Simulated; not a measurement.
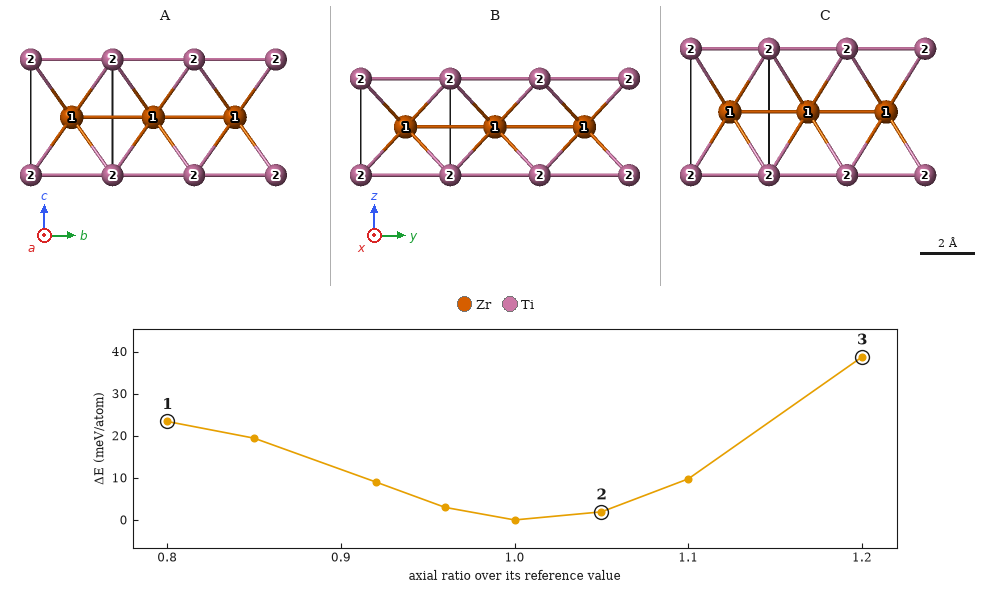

A scan of a crystal of ZrTi (P4/mmm): the ratio of the cell's length along z to its lengths across, counted as 1 for the reference, is changed at fixed volume (a c/a path), with the atoms kept at their fractional coordinates. x, y and z are the Cartesian axes of the input. The frames are shuffled; the numbered points of the plot belong to them. A ball-and-stick model of the cell of the calculation, repeated 3 × 3 × 1 with one cell outlined, seen along the a axis.

These are results of DFT PBEsol, scalar-relativistic, plane waves, PAW, not measurements. Settings: plane-wave cutoff 420 eV; k-point mesh 18 × 18 × 12; occupations gaussian; smearing width 0.15 eV; no spin polarisation. Energies (free energies at the smearing named) are counted from the cell as listed in its source, which wasn't relaxed.

Match the frames to the points.

Answer. Point 1 is frame B (the relative ratio 0.80, 23.4 meV/atom); 2 is frame A (the relative ratio 1.05, 1.9 meV/atom); 3 is frame C (the relative ratio 1.20, 38.7 meV/atom). Of the computed points the lowest is at the relative ratio 1.00, 0.0 meV/atom. The unrelaxed reference is under a pressure of −4.1 GPa. The distortion keeps the space group P4/mmm. At the relative ratio 0.80 the cell of the drawing goes a 3.112 → 3.352 Å, b 3.112 → 3.352 Å, c 4.198 → 3.618 Å.

Cost: 8 of the runs behind this (PBEsol single point; inputs of 2 atoms) took 12 to 17 s of wall time each (median 13 s), on one thread (processor not recorded). The program was a development build.
